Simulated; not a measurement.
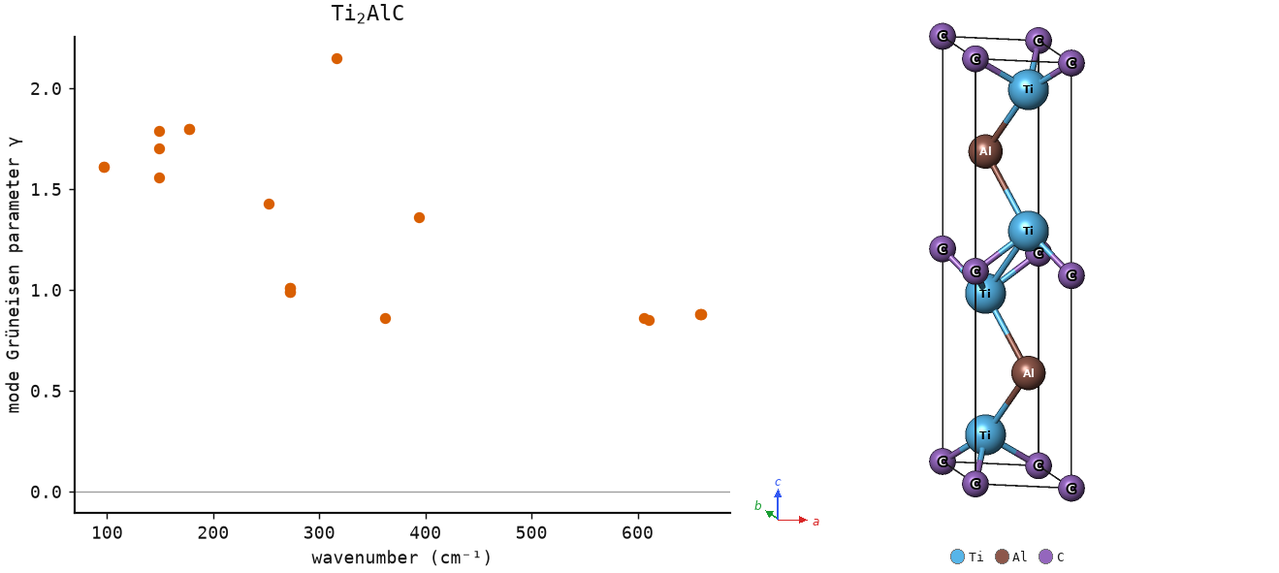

The plot gives the computed mode Grüneisen parameters against frequency for Ti₂AlC, space group P6_3/mmc (No. 194). The cell is drawn beside the plot.

Structure:
```
CELL_PARAMETERS angstrom
3.03613 0.00000 0.00000
-1.51806 2.62936 0.00000
0.00000 0.00000 13.64881
ATOMIC_POSITIONS crystal
Ti 0.33333 0.66667 0.08354
Ti 0.66667 0.33333 0.58354
Ti 0.66667 0.33333 0.91646
Ti 0.33333 0.66667 0.41646
Al 0.33333 0.66667 0.75000
Al 0.66667 0.33333 0.25000
C 0.00000 0.00000 0.00000
C 0.00000 0.00000 0.50000
```

How it was computed, with an electronic-structure code: mode Grüneisen parameters, minus d ln(frequency) over d ln(volume), from cells at 0.98 and 1.02 times the rest volume with shape and atoms relaxed, modes matched by rank; plane waves with PAW datasets, Γ-centred k mesh. Level: PBEsol, no spin polarisation.

wave cutoff 420 eV; k mesh 12×12×4; occupations Fermi–Dirac; smearing width 0.15 eV; phonon method linear response; q mesh 1×1×1.

What range do the mode Grüneisen parameters cover, and does any mode soften under pressure?

Answer. They run from 0.85 to 2.15; none is negative, so every mode shown stiffens under compression.

Limits of the calculation: metal sensitive to the k mesh.

Wall times: PBEsol fixed-volume relaxation (2 runs, 8 atoms), 23 to 34 s each; PBEsol cell relaxation (8 atoms), 36 s; PBEsol phonon run (3 runs), 1.9 to 3.3 min each. They ran on 2 threads of various AMD EPYC, Arm Neoverse and Intel Xeon processors. This isn't a like-for-like benchmark. The hosts were shared, so the times are rough. The program was a development build.
